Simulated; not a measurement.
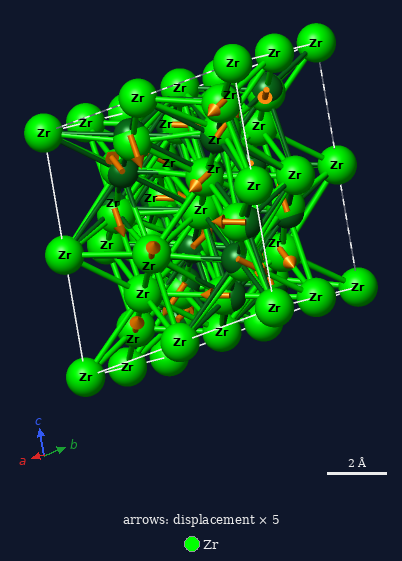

This is a relaxation of a defect cell of composition Zr. The starting structure is drawn faded, the final one solid; orange arrows show the displacements, 5 times their true length.

The picture is a ball-and-stick view of the cell of the calculation, seen from a free direction.

Case: Zr vacancy, atoms relaxed.

Level of theory: DFT PBE, scalar-relativistic, plane waves, PAW.

The input:
```yaml
crystal:
  lattice:
    - [7.1491238939, 7.1491238939, 0.0]
    - [7.1491238939, 0.0, -7.1491238939]
    - [0.0, 7.1491238939, -7.1491238939]
  atoms:
    - { symbol: Zr, position: [0.125, 0.625, 0.625] }
    - { symbol: Zr, position: [0.25, 0.75, 0.75] }
    - { symbol: Zr, position: [0.375, 0.875, 0.875] }
    - { symbol: Zr, position: [0.0, 0.5, 0.0] }
    - { symbol: Zr, position: [0.125, 0.625, 0.125] }
    - { symbol: Zr, position: [0.25, 0.75, 0.25] }
    - { symbol: Zr, position: [0.375, 0.875, 0.375] }
    - { symbol: Zr, position: [0.0, 0.0, 0.5] }
    - { symbol: Zr, position: [0.125, 0.125, 0.625] }
    - { symbol: Zr, position: [0.25, 0.25, 0.75] }
    - { symbol: Zr, position: [0.375, 0.375, 0.875] }
    - { symbol: Zr, position: [0.0, 0.0, 0.0] }
    - { symbol: Zr, position: [0.125, 0.125, 0.125] }
    - { symbol: Zr, position: [0.25, 0.25, 0.25] }
    - { symbol: Zr, position: [0.375, 0.375, 0.375] }
    - { symbol: Zr, position: [0.5, 0.5, 0.5] }
    - { symbol: Zr, position: [0.625, 0.625, 0.625] }
    - { symbol: Zr, position: [0.75, 0.75, 0.75] }
    - { symbol: Zr, position: [0.875, 0.875, 0.875] }
    - { symbol: Zr, position: [0.5, 0.5, 0.0] }
    - { symbol: Zr, position: [0.625, 0.625, 0.125] }
    - { symbol: Zr, position: [0.75, 0.75, 0.25] }
    - { symbol: Zr, position: [0.875, 0.875, 0.375] }
    - { symbol: Zr, position: [0.5, 0.0, 0.5] }
    - { symbol: Zr, position: [0.625, 0.125, 0.625] }
    - { symbol: Zr, position: [0.75, 0.25, 0.75] }
    - { symbol: Zr, position: [0.875, 0.375, 0.875] }
    - { symbol: Zr, position: [0.5, 0.0, 0.0] }
    - { symbol: Zr, position: [0.625, 0.125, 0.125] }
    - { symbol: Zr, position: [0.75, 0.25, 0.25] }
    - { symbol: Zr, position: [0.875, 0.375, 0.375] }
basis:
  ecutwfc: 420
kpoints:
  mp_grid: { grid: [4, 4, 4] }
hamiltonian:
  xc: pbe
scf:
  occupations: { method: gaussian, width: 0.1 }
output:
  forces: true
  stress: true
  eigenvalues: true
  write_density: true
  write_potential: true
  elf: true
  volumetric_format: npy
relax:
  adjacent_minimum: "off"
  f_tol: 0.02
  max_steps: 50
```

Launched with:
```bash
dft run input.yaml --threads 4 --pin off --max-ram 2560MiB --backend cpu --events-out ev --progress --plain --runs-dir out
```

Q: What did the optimiser do to the structure, and how much energy did it gain?

A: After 7 accepted moves (9 points after the start) the energy has fallen by 0.645 eV per cell of the calculation. Largest force component: 0.62 eV/Å at the start, 0.02 eV/Å at the end. The line search rejected the trial steps at points 6, 7 of the run, counted from 0. The largest moves, 0.29 Å, are those of Zr6, Zr10, Zr14, Zr18, Zr22 and Zr26. Zr22 goes along [−1 1 −1]. The cell stays as it was. Among the contacts that change: Zr10–Zr28 3.575 → 3.289 Å, Zr11–Zr13 3.575 → 3.823 Å, Zr15–Zr30 3.096 → 3.342 Å, Zr13–Zr30 3.096 → 2.881 Å.

Time and hardware: the PBE relaxation behind this (31 atoms in its input) took 4.7 min on 4 threads of Intel Xeon at 2.3 GHz, with a peak memory of 1.9 GiB. The host was shared, so the time is rough. The program was a development build.
